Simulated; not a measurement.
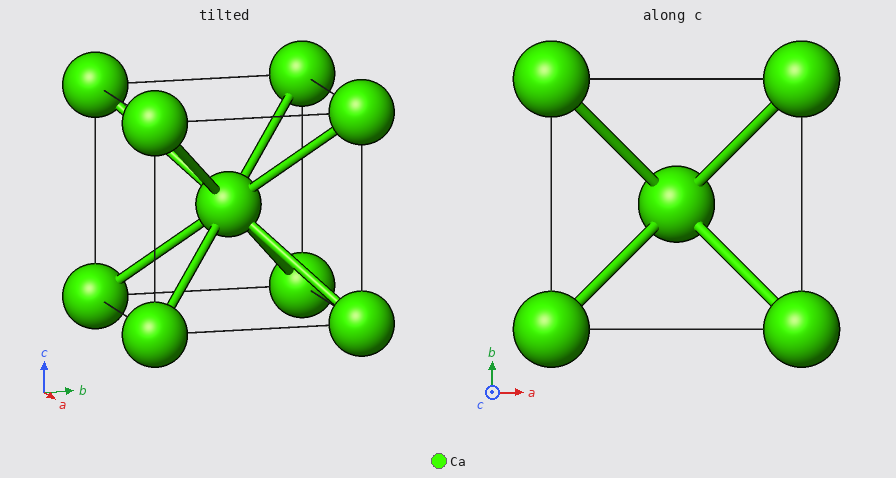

Ball-and-stick representation of a periodic structure, projected slightly off an axis and along the c axis. One conventional unit cell is framed, with atoms on its boundary repeated.

Ca, body-centred cubic (W type), space group Im-3m (No. 229), a = 4.381 Å, b = 4.381 Å, c = 4.381 Å, α = 90.00°, β = 90.00°, γ = 90.00°. Starting structure: a measured structure from the Crystallography Open Database. Earlier steps of the study may have refined or changed the cell and positions. An electronic-structure calculation with the program was run on it.

This one geometry was computed with an electronic-structure code (DFT, plane waves, PAW) at three levels of theory: PBE, PBEsol and r2SCAN.

How does the band gap change with the level of theory?

Answer. All levels give a metal.

Collect the results in a table.

Answer.
| level | cutoff (eV) | k-mesh of the run's cell | gap (eV) | pressure (GPa) |
| --- | --- | --- | --- | --- |
| PBE | 420 | 14×14×14 | metal | 0.0 |
| PBEsol | 420 | 14×14×14 | metal | -0.6 |
| r2SCAN | 500 | 14×14×14 | metal | 0.6 |

Gaps are taken on the k-mesh, the band path or extra points of each run.

Wall-clock times: PBE single point, 8.9 s; PBEsol single point, 9.2 s; r2SCAN single point, 39 s. They ran on one thread of Arm Neoverse V2. Each time covers all that its run computed. The hosts were shared with other jobs. The program was a development build.
